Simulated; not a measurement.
**Ta2H: phonon calculation (part 1 of 2)**

Ta2H (P-4m2, 3 atoms in the cell), computed with DFT PBEsol, scalar-relativistic, plane waves, PAW, no spin polarisation.

The structure derives from a Materials Project entry. It belongs to a series of runs on one base structure; here: electron-phonon coupling, resistivity and closed forms of Tc. Figures and captions count atoms from 1; the log counts them from 0 in places.

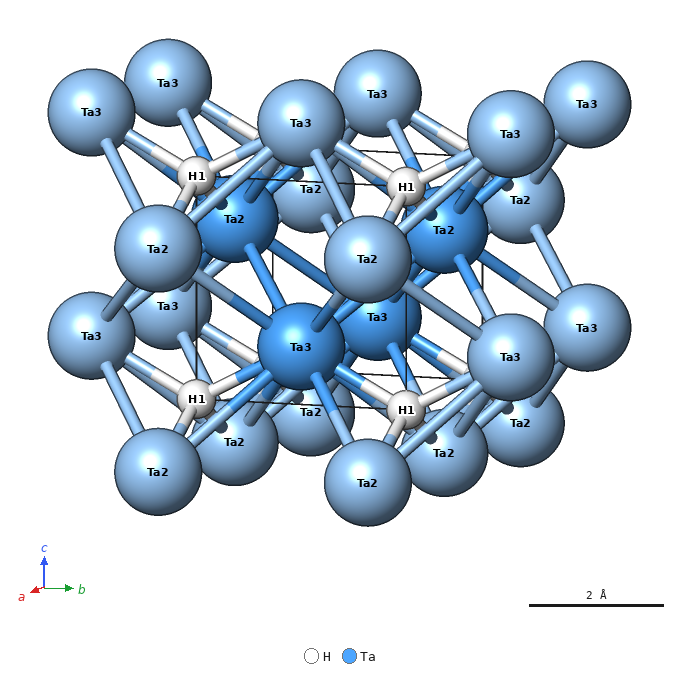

The structure (ball-and-stick view of the cell of the calculation, seen slightly off an axis; neighbours outside the cell are drawn fainter; atoms are numbered from 1 in the order of the input).

**Input**
```yaml
crystal:
  lattice:
    - [3.349164111, 0.0, 0.0]
    - [0.0, 3.349164111, 0.0]
    - [0.0, 0.0, 3.3847937764]
  atoms:
    - { symbol: H, position: [0.0, 0.0, 0.0] }
    - { symbol: Ta, position: [0.5, 0.0, 0.7405118303] }
    - { symbol: Ta, position: [0.0, 0.5, 0.2594881697] }
basis:
  ecutwfc: 420
  ecutrho_ratio: 4
kpoints:
  mp_grid: { grid: [10, 10, 10] }
hamiltonian:
  xc: pbesol
scf:
  occupations: { method: methfessel_paxton, width: 0.2 }
output: {}
phonons:
  supercell: [2, 2, 2]
  qpath:
    path:
      - [[0.0, 0.0, 0.0], [0.0, 0.5, 0.0], [0.5, 0.5, 0.0], [0.0, 0.0, 0.0], [0.0, 0.0, 0.5], [0.0, 0.5, 0.5], [0.5, 0.5, 0.5], [0.0, 0.0, 0.5]]
      - [[0.0, 0.5, 0.0], [0.0, 0.5, 0.5]]
      - [[0.5, 0.5, 0.0], [0.5, 0.5, 0.5]]
    npoints: 6
  electrical_resistivity: { mesh: [20, 20, 20], temperatures: [50, 100, 200, 300, 500] }
  superconductivity: { mesh: [20, 20, 20], eliashberg_equations: false }
```

Run on 8 threads of Arm Neoverse N1, 24 GiB of memory available, shared host.

Command:
```bash
dft run input.yaml --threads 8 --pin off --max-ram 15360MiB --backend cpu --events-out ev --progress --plain --runs-dir out
```

**Output**
```
Engine: dft, aarch64-unknown-linux-gnu
Pseudopotentials: kind: paw
Pseudopotential: H, paw, valence charge 1, recommended cutoff 420 eV (normal), H.paw
Pseudopotential: Ta, paw, valence charge 13, recommended cutoff 420 eV (normal), Ta.paw
Functional definition: PBEsol
  exchange = pbesol_x
  correlation = pbesol_c
Crystal: 24 atoms, lattice volume = 303.735 Å³
Basis set: ecut = 420 eV, 5951 PW (Γ), exchange–correlation on 90×90×96 points (8 copies of the dense FFT grid, shifted against one another)
Bands: 144, of which v1, the nominal top of the filled ones, is band 108 counted from 1 (107 counted from 0)
Symmetry: 64 space group operations
k-points: 18 of 125 (time reversal used)
Non-local potential: H, projectors of the file, l = 0: 2, l = 1: 1
Non-local potential: Ta, projectors of the file, l = 0: 3, l = 1: 2, l = 2: 2, l = 3: 1
PAW form: soft (Blöchl's): semilocal exchange-correlation on the pseudo side does not see the compensation charge
PAW frozen core: Ta, regenerated for the run's functional, and the local potential with it (the file was generated under x = pbe(κ = 0.804, μ = 0.2195149727645171), c = pbe(β = 0.06672455060314922))
PAW one-centre angular grid: H, 110 points (default); XC on 64 Gauss nodes
PAW one-centre angular grid: Ta, 590 points (default); XC on 64 Gauss nodes
Initial density: handed on by an earlier stage of this run
Initial wavefunctions: those handed on with the density
Functional: x = pbesol(κ = 0.804, μ = 0.12345679012345678), c = pbesol(β = 0.046)
SCF iter   1: F=—  HF=-157032.882630 eV  |F-HF|=—  |Δ(HF+E_count)|=         —  Δρ=2.03e-8  dr2=5.58e-13  ethr=1.00e-12  ⟨swp⟩=3.0  Hψ=6352  notcnv=0
preconditioner: auto → Kerker (q_TF=auto, 2.578 Å⁻¹)  [metal: Δε(μ)=0.024 eV  Ē_g=5.920 eV  σ=0.200 eV  W_gap=0.10  n_scr=80 (ndim 8)  ℏωp=20.0 eV  f_vac=0.000  D(μ)=12.35/eV (n_scr^D=92)]
SCF iter   2: F=-157032.882630 eV  HF=-157032.882630 eV  |F-HF|=5.82e-11  |Δ(HF+E_count)|=  1.16e-10  S|Δr|=    0.00e0  Δρ=1.12e-8  dr2=1.92e-13  ethr=1.00e-12  ⟨swp⟩=2.7  Hψ=4331  notcnv=0
SCF 1 converged in 2 iterations: F = -157032.882630 eV  dr2 = 1.92e-13
  greatest PAW one-centre occupation: 1.000 electrons in one spin orbital (limit 2), on the Ta atom at site 23 (counted from 0), in its partial waves of l = 0
phonons: the bands overlap, so this run is a metal and interpolates without the dipole-dipole term. If the crystal is really an insulator or semiconductor, its LO-TO splitting is missing
Symmetry: 1 space group operations
k-points: 63 of 125 (time reversal used)
iter 1 solved again at ethr=5.86e-9 eV; its pass at ethr=3.10e-3 eV (dr2=1.26e-5 eV) is discarded
SCF iter   1: F=—  HF=-157032.882602 eV  |F-HF|=—  |Δ(HF+E_count)|=         —  Δρ=7.18e-5  dr2=1.33e-5  ethr=5.86e-9  ⟨swp⟩=2.0  Hψ=27708  notcnv=0  defer=63
preconditioner: auto → Kerker (q_TF=auto, 2.578 Å⁻¹)  [metal: Δε(μ)=0.024 eV  Ē_g=5.921 eV  σ=0.200 eV  W_gap=0.10  n_scr=80 (ndim 8)  ℏωp=20.0 eV  f_vac=0.000  D(μ)=12.35/eV (n_scr^D=92)]
SCF iter   2: F=—  HF=-157032.882610 eV  |F-HF|=—  |Δ(HF+E_count)|=   7.97e-6  S|Δr|=    0.00e0  Δρ=4.25e-5  dr2=4.77e-6  ethr=5.86e-9  ⟨swp⟩=1.0  Hψ=7412  notcnv=0  defer=63
SCF iter   3: F=—  HF=-157032.882608 eV  |F-HF|=—  |Δ(HF+E_count)|=   1.33e-6  S|Δr|=    0.00e0  Δρ=2.86e-6  dr2=1.50e-8  ethr=2.21e-9  ⟨swp⟩=2.0  Hψ=10191  notcnv=0  defer=63
SCF iter   4: F=—  HF=-157032.882608 eV  |F-HF|=—  |Δ(HF+E_count)|=   2.91e-9  S|Δr|=    0.00e0  Δρ=4.26e-7  dr2=4.07e-10  ethr=6.94e-12  ⟨swp⟩=2.1  Hψ=13425  notcnv=0  defer=63
SCF iter   5: F=—  HF=-157032.882608 eV  |F-HF|=—  |Δ(HF+E_count)|=  5.82e-11  S|Δr|=    0.00e0  Δρ=5.79e-8  dr2=8.54e-12  ethr=1.00e-12  ⟨swp⟩=1.0  Hψ=7412  notcnv=0  defer=63
SCF iter   6: F=-157032.882608 eV  HF=-157032.882608 eV  |F-HF|=5.82e-11  |Δ(HF+E_count)|=    0.00e0  S|Δr|=    0.00e0  Δρ=1.51e-8  dr2=1.01e-12  ethr=1.00e-12  ⟨swp⟩=5.6  Hψ=33299  notcnv=0
SCF 2 converged in 6 iterations: F = -157032.882608 eV  dr2 = 1.01e-12
  greatest PAW one-centre occupation: 1.000 electrons in one spin orbital (limit 2), on the Ta atom at site 2 (counted from 0), in its partial waves of l = 0
Symmetry: 2 space group operations
k-points: 39 of 125 (time reversal used)
iter 1 solved again at ethr=3.34e-8 eV; its pass at ethr=3.10e-3 eV (dr2=7.21e-5 eV) is discarded
SCF iter   1: F=—  HF=-157032.882758 eV  |F-HF|=—  |Δ(HF+E_count)|=         —  Δρ=9.19e-5  dr2=8.20e-5  ethr=3.34e-8  ⟨swp⟩=2.3  Hψ=19478  notcnv=0  defer=39
SCF iter   2: F=—  HF=-157032.882779 eV  |F-HF|=—  |Δ(HF+E_count)|=   2.11e-5  S|Δr|=    0.00e0  Δρ=5.29e-5  dr2=2.74e-5  ethr=3.34e-8  ⟨swp⟩=1.1  Hψ=4623  notcnv=0  defer=39
SCF iter   3: F=—  HF=-157032.882754 eV  |F-HF|=—  |Δ(HF+E_count)|=   2.49e-5  S|Δr|=    0.00e0  Δρ=6.79e-6  dr2=3.75e-7  ethr=1.27e-8  ⟨swp⟩=2.0  Hψ=5871  notcnv=0  defer=39
SCF iter   4: F=—  HF=-157032.882592 eV  |F-HF|=—  |Δ(HF+E_count)|=   1.62e-4  S|Δr|=    0.00e0  Δρ=2.07e-6  dr2=3.51e-8  ethr=1.73e-10  ⟨swp⟩=2.0  Hψ=6298  notcnv=0  defer=39
SCF iter   5: F=—  HF=-157032.882592 eV  |F-HF|=—  |Δ(HF+E_count)|=   3.23e-9  S|Δr|=    0.00e0  Δρ=3.70e-7  dr2=7.56e-10  ethr=1.63e-11  ⟨swp⟩=2.0  Hψ=5773  notcnv=0  defer=39
SCF iter   6: F=—  HF=-157032.882592 eV  |F-HF|=—  |Δ(HF+E_count)|=  1.16e-10  S|Δr|=    0.00e0  Δρ=7.08e-8  dr2=1.77e-11  ethr=1.00e-12  ⟨swp⟩=1.8  Hψ=5012  notcnv=0  defer=39
SCF iter   7: F=-157032.882592 eV  HF=-157032.882592 eV  |F-HF|=0.00e0  |Δ(HF+E_count)|=  2.91e-11  S|Δr|=    0.00e0  Δρ=1.38e-8  dr2=9.35e-13  ethr=1.00e-12  ⟨swp⟩=6.0  Hψ=21082  notcnv=0
SCF 3 converged in 7 iterations: F = -157032.882592 eV  dr2 = 9.35e-13
  greatest PAW one-centre occupation: 1.000 electrons in one spin orbital (limit 2), on the Ta atom at site 7 (counted from 0), in its partial waves of l = 0
iter 1 solved again at ethr=2.88e-8 eV; its pass at ethr=3.10e-3 eV (dr2=6.23e-5 eV) is discarded
SCF iter   1: F=—  HF=-157032.882749 eV  |F-HF|=—  |Δ(HF+E_count)|=         —  Δρ=9.29e-5  dr2=7.22e-5  ethr=2.88e-8  ⟨swp⟩=3.1  Hψ=20534  notcnv=0  defer=39
preconditioner: auto → Kerker (q_TF=auto, 2.578 Å⁻¹)  [metal: Δε(μ)=0.023 eV  Ē_g=5.921 eV  σ=0.200 eV  W_gap=0.10  n_scr=80 (ndim 8)  ℏωp=20.0 eV  f_vac=0.000  D(μ)=12.35/eV (n_scr^D=92)]
SCF iter   2: F=—  HF=-157032.882777 eV  |F-HF|=—  |Δ(HF+E_count)|=   2.80e-5  S|Δr|=    0.00e0  Δρ=5.34e-5  dr2=2.54e-5  ethr=2.88e-8  ⟨swp⟩=1.1  Hψ=4604  notcnv=0  defer=39
SCF iter   3: F=—  HF=-157032.882751 eV  |F-HF|=—  |Δ(HF+E_count)|=   2.57e-5  S|Δr|=    0.00e0  Δρ=6.64e-6  dr2=3.13e-7  ethr=1.18e-8  ⟨swp⟩=2.0  Hψ=6114  notcnv=0  defer=39
SCF iter   4: F=—  HF=-157032.882582 eV  |F-HF|=—  |Δ(HF+E_count)|=   1.69e-4  S|Δr|=    0.00e0  Δρ=1.98e-6  dr2=2.55e-8  ethr=1.45e-10  ⟨swp⟩=2.0  Hψ=6336  notcnv=0  defer=39
SCF iter   5: F=—  HF=-157032.882582 eV  |F-HF|=—  |Δ(HF+E_count)|=   2.88e-9  S|Δr|=    0.00e0  Δρ=3.41e-7  dr2=4.15e-10  ethr=1.18e-11  ⟨swp⟩=2.0  Hψ=6126  notcnv=0  defer=39
SCF iter   6: F=—  HF=-157032.882582 eV  |F-HF|=—  |Δ(HF+E_count)|=  8.73e-11  S|Δr|=    0.00e0  Δρ=5.57e-8  dr2=1.06e-11  ethr=1.00e-12  ⟨swp⟩=1.4  Hψ=4707  notcnv=0  defer=39
SCF iter   7: F=-157032.882582 eV  HF=-157032.882582 eV  |F-HF|=2.91e-11  |Δ(HF+E_count)|=  5.82e-11  S|Δr|=    0.00e0  Δρ=1.24e-8  dr2=6.63e-13  ethr=1.00e-12  ⟨swp⟩=5.8  Hψ=20862  notcnv=0
SCF 4 converged in 7 iterations: F = -157032.882582 eV  dr2 = 6.63e-13
  greatest PAW one-centre occupation: 1.000 electrons in one spin orbital (limit 2), on the Ta atom at site 19 (counted from 0), in its partial waves of l = 0
iter 1 solved again at ethr=1.00e-12 eV; its pass at ethr=3.10e-3 eV (dr2=1.67e-9 eV) is discarded
SCF iter   1: F=—  HF=-157032.882559 eV  |F-HF|=—  |Δ(HF+E_count)|=         —  Δρ=9.65e-7  dr2=1.40e-9  ethr=1.00e-12  ⟨swp⟩=3.0  Hψ=21557  notcnv=0
preconditioner: auto → Kerker (q_TF=auto, 2.578 Å⁻¹)  [metal: Δε(μ)=0.025 eV  Ē_g=5.920 eV  σ=0.200 eV  W_gap=0.10  n_scr=80 (ndim 8)  ℏωp=20.0 eV  f_vac=0.000  D(μ)=12.35/eV (n_scr^D=92)]
SCF iter   2: F=—  HF=-157032.882570 eV  |F-HF|=—  |Δ(HF+E_count)|=   1.08e-5  S|Δr|=    0.00e0  Δρ=5.06e-7  dr2=4.68e-10  ethr=1.00e-12  ⟨swp⟩=3.4  Hψ=10745  notcnv=0
SCF iter   3: F=—  HF=-157032.882570 eV  |F-HF|=—  |Δ(HF+E_count)|=    0.00e0  S|Δr|=    0.00e0  Δρ=1.33e-7  dr2=5.32e-11  ethr=1.00e-12  ⟨swp⟩=1.0  Hψ=4600  notcnv=0
SCF iter   4: F=-157032.882570 eV  HF=-157032.882570 eV  |F-HF|=5.82e-11  |Δ(HF+E_count)|=  5.82e-11  S|Δr|=    0.00e0  Δρ=5.06e-8  dr2=2.61e-12  ethr=1.00e-12  ⟨swp⟩=4.8  Hψ=21159  notcnv=0
SCF 5 converged in 4 iterations: F = -157032.882570 eV  dr2 = 2.61e-12
Crystal: 3 atoms, lattice volume = 37.967 Å³
Basis set: ecut = 420 eV, 739 PW (Γ), exchange–correlation on 48×48×48 points (8 copies of the dense FFT grid, shifted against one another)
Bands: 18, of which v1, the nominal top of the filled ones, is band 14 counted from 1 (13 counted from 0)
Symmetry: 8 space group operations
k-points: 126 of 1000 (time reversal used)
Initial density: superposition of atomic densities (neutral atoms: chi_scale 0, normalization atom), corrected by the library's trained network
Initial wavefunctions: pseudopotential atomic-orbital guess
SCF iter   1: F=—  HF=-19629.113222 eV  |F-HF|=—  |Δ(HF+E_count)|=         —  Δρ=4.65e-3  dr2=1.04e-2  ethr=1.77e-3  ⟨swp⟩=5.0  Hψ=9881  notcnv=0
preconditioner: auto → none  [metal: Δε(μ)=0.015 eV  Ē_g=5.927 eV  σ=0.200 eV  W_gap=0.06  n_scr=6 (ndim 8)  ℏωp=20.0 eV  f_vac=0.000  D(μ)=1.58/eV (n_scr^D=18)  sad-step TF]
SCF iter   2: F=—  HF=-19629.111625 eV  |F-HF|=—  |Δ(HF+E_count)|=   1.60e-3  S|Δr|=    0.00e0  Δρ=2.94e-3  dr2=4.45e-3  ethr=3.84e-5  ⟨swp⟩=1.2  Hψ=3403  notcnv=0
SCF iter   3: F=—  HF=-19629.110349 eV  |F-HF|=—  |Δ(HF+E_count)|=   1.28e-3  S|Δr|=    0.00e0  Δρ=5.01e-4  dr2=8.95e-5  ethr=1.65e-5  ⟨swp⟩=2.0  Hψ=2857  notcnv=0
SCF iter   4: F=—  HF=-19629.110327 eV  |F-HF|=—  |Δ(HF+E_count)|=   2.11e-5  S|Δr|=    0.00e0  Δρ=1.86e-4  dr2=4.39e-6  ethr=3.31e-7  ⟨swp⟩=2.4  Hψ=3718  notcnv=0
SCF iter   5: F=—  HF=-19629.110329 eV  |F-HF|=—  |Δ(HF+E_count)|=   1.83e-6  S|Δr|=    0.00e0  Δρ=3.11e-5  dr2=4.59e-7  ethr=1.63e-8  ⟨swp⟩=2.0  Hψ=3939  notcnv=0
SCF iter   6: F=—  HF=-19629.110329 eV  |F-HF|=—  |Δ(HF+E_count)|=   5.55e-7  S|Δr|=    0.00e0  Δρ=6.60e-6  dr2=1.40e-8  ethr=1.70e-9  ⟨swp⟩=2.0  Hψ=3561  notcnv=0
SCF iter   7: F=—  HF=-19629.110329 eV  |F-HF|=—  |Δ(HF+E_count)|=  2.04e-10  S|Δr|=    0.00e0  Δρ=1.89e-6  dr2=7.37e-10  ethr=5.18e-11  ⟨swp⟩=2.1  Hψ=2989  notcnv=0
SCF iter   8: F=-19629.110329 eV  HF=-19629.110329 eV  |F-HF|=1.09e-11  |Δ(HF+E_count)|=  2.29e-10  S|Δr|=    0.00e0  Δρ=1.97e-7  dr2=1.73e-11  ethr=1.00e-12  ⟨swp⟩=3.0  Hψ=5890  notcnv=0
SCF 6 converged in 8 iterations: F = -19629.110329 eV  dr2 = 1.73e-11
NSCF: frozen V_eff on 726 k-points
SCF converged after 2 iterations
Stability not checked: this state was not tested for a lower state beside it, because cold or Methfessel-Paxton smearing, or corrected tetrahedra, fill the levels in a way that the test cannot read (fill_not_monotonic; see scf.lower_state_search)
Free energy (F): -157032.882630 eV
Harris-Foulkes:  -157032.882630 eV  (|F-HF|=5.82e-11)
Internal energy: -157032.886222 eV  (E = F + TS)
E sigma→0 (E₀):  -157032.883528 eV
Entropy (-TS):   0.003592 eV (0.150 meV/atom)
Fermi energy:    17.928747 eV
Step filling:    the computed levels leave a gap of 0.0013 eV = 0.0 smearing widths at the electron count; against every level under it full and every level over it empty, smearing changes F+E_penalty+E_count by -2.092 meV and its σ→0 estimate by -2.990 meV
--- Per-component energies (eV) ---
  E_band       = -1766.554900
  E_kinetic    = 5987.295135
  E_local      = -9060.134761  (includes V_loc(G=0)·N_el)
  E_nonlocal   = 289.072884
  E_hartree    = 3117.858773
  E_xc         = -3552.326183
  E_vxc        = -3366.067656  (∫ρ·V_xc dr)
  E_paw        = -132367.197779  (= ΣΔE_a)
  E_vpaw       = -1852.430504  (= ΣTr[D̂ρ^β])
  E_aug_tail   = -0.007537  (compensation charges beyond the density's cutoff)
  E_ewald      = -21450.865099
  E_core_change = 3.418344  (= ΣΔE_core)
  E_smearing   = 0.003592  (= −TS)
  E_closure    = -0.000000  (closes the sum)
  Σ components = -157032.882630   (vs F -157032.882630, Δ=0.00e0)
--- Forces (eV/Å), atoms counted from 1 ---
  atom   1  H      0.00000000     0.00000000    -0.00000000
  atom   2  Ta    -0.00000000     0.00000000    -0.00343306
  atom   3  Ta    -0.00000000     0.00000000     0.00343306
  atom   4  H      0.00000000     0.00000000    -0.00000000
  atom   5  Ta    -0.00000000     0.00000000    -0.00343306
  atom   6  Ta     0.00000000    -0.00000000     0.00343306
  atom   7  H      0.00000000     0.00000000     0.00000000
  atom   8  Ta    -0.00000000     0.00000000    -0.00343306
  atom   9  Ta     0.00000000    -0.00000000     0.00343306
  atom  10  H      0.00000000     0.00000000     0.00000000
  atom  11  Ta    -0.00000000     0.00000000    -0.00343306
  atom  12  Ta     0.00000000     0.00000000     0.00343306
  atom  13  H     -0.00000000    -0.00000000    -0.00000000
  atom  14  Ta    -0.00000000    -0.00000000    -0.00343306
  atom  15  Ta     0.00000000     0.00000000     0.00343306
  atom  16  H      0.00000000    -0.00000000     0.00000000
  atom  17  Ta    -0.00000000    -0.00000000    -0.00343306
  atom  18  Ta     0.00000000     0.00000000     0.00343306
  atom  19  H     -0.00000000    -0.00000000     0.00000000
  atom  20  Ta    -0.00000000     0.00000000    -0.00343306
  atom  21  Ta     0.00000000     0.00000000     0.00343306
  atom  22  H      0.00000000    -0.00000000     0.00000000
  atom  23  Ta    -0.00000000     0.00000000    -0.00343306
  atom  24  Ta    -0.00000000     0.00000000     0.00343306
  max |Σ_I F_I| component: 2.34e-17 eV/Å
--- Band table (eV; the first three rows and the last of 18) ---
```

The PBEsol phonon run behind this needed 4.9 min (wall time) on 8 threads of Arm Neoverse N1. The machine was shared with other jobs. The program was a development build.
